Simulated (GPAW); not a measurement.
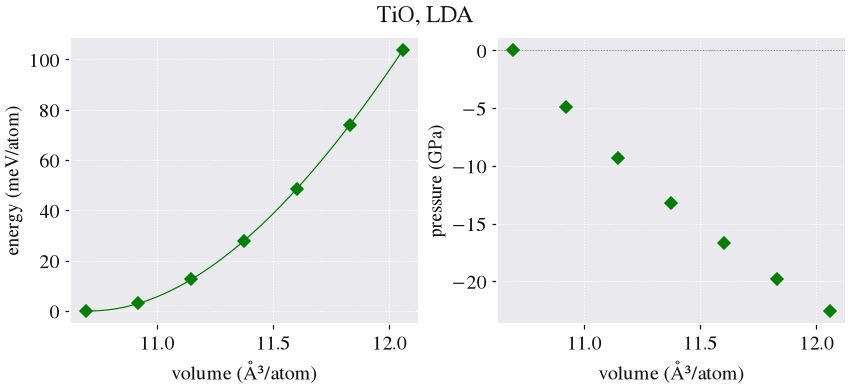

The figure shows the energy and pressure against volume for TiO, space group Pm-3m (No. 221).

Cell as given: a = 4.087 Å, b = 4.087 Å, c = 4.087 Å, α = 90.00°, β = 90.00°, γ = 90.00°; 6 atoms.

Method: PAW DFT in plane waves, on a grid or in atomic orbitals, no spin polarisation; energies at scaled volumes of the given cell, shape and fractions fixed, counted from the fit's minimum, third-order Birch-Murnaghan fit (GPAW 26.7.0). Level: LDA.

```json
{"setting": "k mesh", "value": "5×5×5"}
{"setting": "occupations", "value": "Fermi–Dirac"}
{"setting": "smearing width", "value": "0.05 eV"}
{"setting": "potentials", "value": "GPAW PAW data sets (gpaw data 1.2.1)"}
{"setting": "wave cutoff", "value": "800 eV"}
{"setting": "program settings", "value": "basis pw"}
```

Question: What equilibrium volume and bulk modulus follow from the curve?

Answer: A third-order Birch–Murnaghan fit gives V0 = 10.71 Å³/atom, B0 = 242 GPa and B′ = 4.3.

Question: What does the pressure do across the range?

Answer: It falls from 0.01 GPa at volume 10.69 Å³/atom to −22.57 GPa at 12.06 Å³/atom.

Note: the fit and the printed pressures may not fully agree, or the minimum may lie near the end of the range.

The computed values:

```tsv
volume (Å³/atom)	energy (meV/atom)	pressure (GPa)
10.69	0	0.01
10.92	3	-4.90
11.15	13	-9.28
11.38	28	-13.19
11.60	49	-16.68
11.83	74	-19.79
12.06	104	-22.57
```

Timing: the LDA equation of state behind this (6 atoms in its input) took 4.7 min of wall time on one thread of Arm Neoverse V1. The host was shared, so the time is rough.
